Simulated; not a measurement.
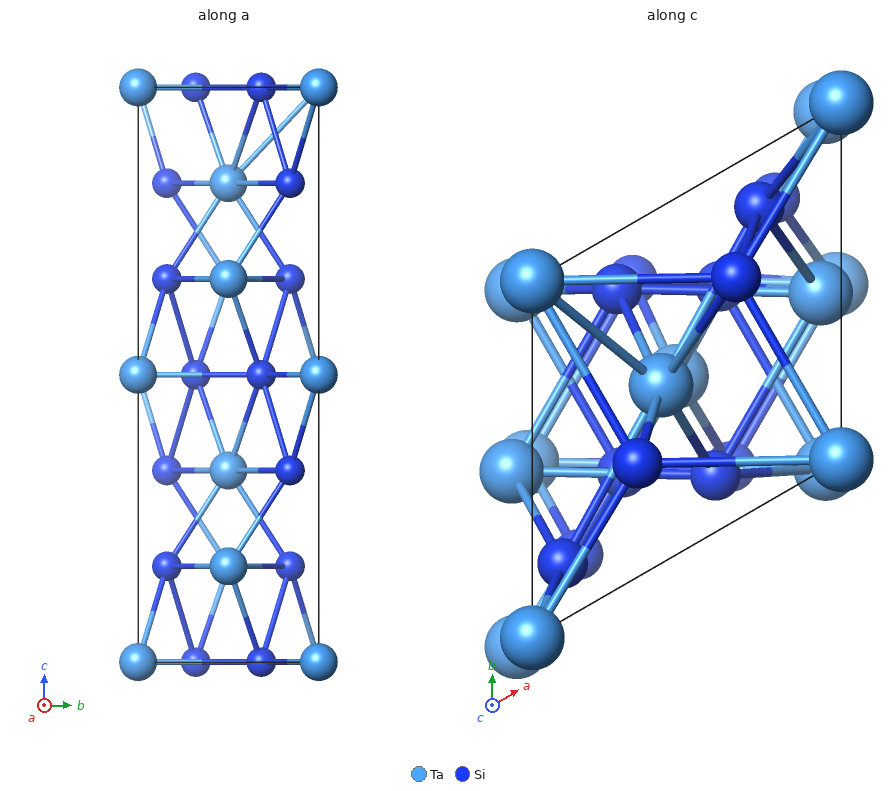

Structure drawing (ball-and-stick), viewed along the a axis and along the c axis. One unit cell is framed, with atoms on its boundary repeated.

TaSi2, a = 4.76 Å, b = 4.76 Å, c = 13.12 Å, α = 88.96°, β = 87.92°, γ = 60.00°.

Setup: DFT PBEsol, scalar-relativistic, plane waves, PAW; E_cut = 420 eV, k-grid 9×9×3, Gaussian smearing of 0.15 eV, no spin polarisation.

What is the electronic character?

Answer. No gap: in this calculation bands cross the Fermi level.

How far is the cell from zero pressure?

Answer. The computed pressure is 1.3 GPa (compressed: it would expand). The stress isn't hydrostatic: its largest component is 5.8 GPa in size.

Starting structure: a structure as deposited in the Crystallography Open Database. The cell was then strained or its atoms displaced on purpose. An electronic-structure calculation with the program was run on it.

At this level of theory the run's own cell isn't at rest (forces up to 2.5 eV/Å), so its distances can differ from those at equilibrium, the more so the softer the solid.

Run time: the PBEsol single point behind this (18 atoms in its input) took 66 s of wall time on 2 threads of Intel Xeon Platinum 8559C (Emerald Rapids), with a peak memory of 1.8 GiB. The host was shared, so the time is rough. The program was a development build.
